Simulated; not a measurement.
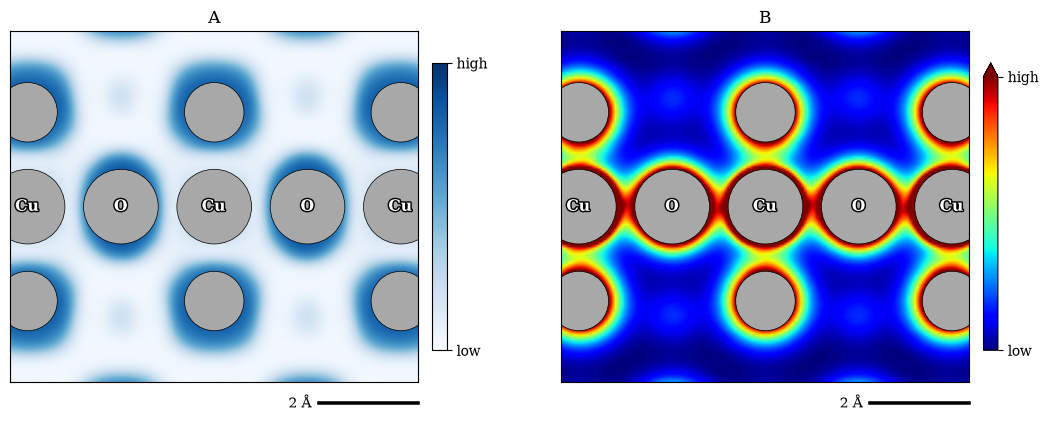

Ca2CuO3: 2 fields on the (100) plane of the calculation cell, with unlabelled colour scales. Grey discs cover the atomic cores.

Space group Immm; spin-polarised.

Computed with an electronic-structure code, DFT r2SCAN, scalar-relativistic, plane waves, PAW.

> Which field does each panel show? The fields are: electron localisation function and valence pseudo-density.

Panel A: electron localisation function. Panel B: valence pseudo-density. From the grid: Cu–O (1.88 Å): the density is about 0.78 e/Å³ at the midpoint; the ELF peaks at about 0.80 in the valence shell of O, 0.6 Å from its nucleus, and is about 0.25 at the midpoint; no localised pair shows between them.

The r2SCAN single point behind this needed 63 s of wall time on 4 threads of Intel Xeon Platinum 8488C (Sapphire Rapids). Shared host; development build.
